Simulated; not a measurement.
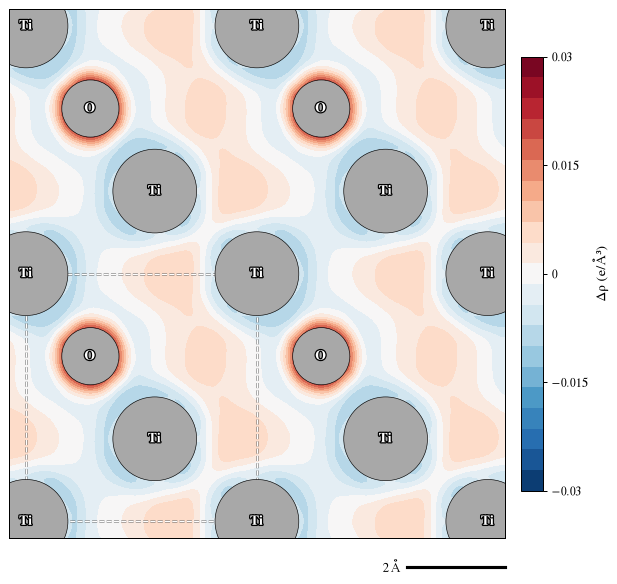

Ti2O. Difference of the valence pseudo-densities of two functionals at the same geometry, on the (110) plane of the calculation cell: PBE less LDA.

Both computed with an electronic-structure code (plane waves, PAW), on the same k-point mesh. Grey discs cover the atomic cores.

```
Ti O
1.0
     2.93873    0.00000    0.00000
    -1.46937    2.54502    0.00000
     0.00000    0.00000    4.74421
Ti O
2 1
Direct
  0.33333 0.66667 0.72126
  0.66667 0.33333 0.27874
  0.00000 0.00000 0.00000
```

Where does the change of functional move the electrons?

Answer. Against LDA, PBE gives less density around Ti (−0.004 e/Å³ on average at 1.1 Å from the nucleus), more density around O (+0.007 e/Å³ on average at 0.7 Å from the nucleus), more density in the space between the atoms (+0.002 e/Å³ on average) and a change of −0.009 e/Å³ at the midpoint of Ti–O.

Wall time of the runs with 3 atoms in the input: PBE single point, 2.9 s; LDA single point, 3.2 s. They ran on one thread of Intel Xeon at 2.3 GHz. Each time covers all that its run computed. The hosts were shared, so the times are rough. The program was a development build.
